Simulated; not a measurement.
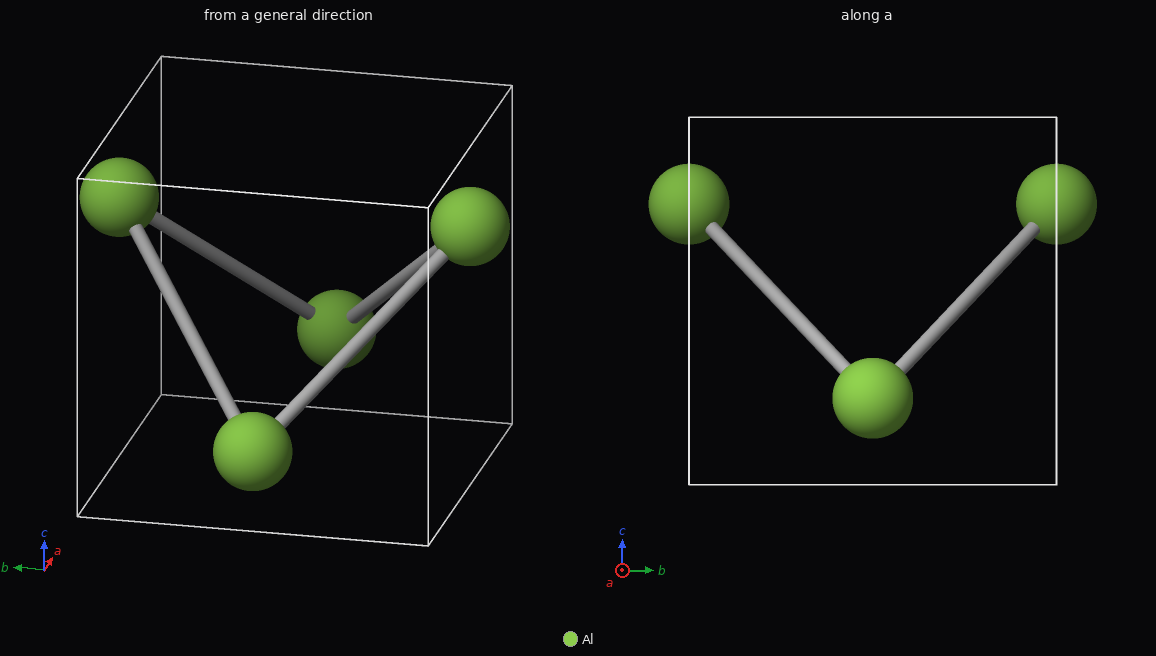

This ball-and-stick model is shown from a general direction and along the a axis. The conventional unit cell is outlined; an atom on or near a face, edge or corner is repeated at each equivalent position.

The lattice constants are a = 3.21 Å, b = 3.21 Å, c = 3.21 Å, α = 90.00°, β = 90.00°, γ = 90.00°.

A stick is drawn for Al–Al up to 2.95 Å (cut-off distances).

### How many atoms belong to the cell?

2 (aluminium), counting shared atoms by their share.

### State the space group and its number.

P4/nmm (No. 129), with Al on 2c.

### How far does the bonding extend?

The bonds build a three-dimensional framework.

The cell started as a structure listed in the Materials Project. The cell was then strained or its atoms displaced on purpose. It was run through an electronic-structure code as a DFT input.

Cost: the PBEsol single point behind this (2 atoms in its input) needed 3.3 s on 2 threads of Arm Neoverse V2, with a peak memory of 0.41 GiB. The host was shared with other jobs. The program was a development build.
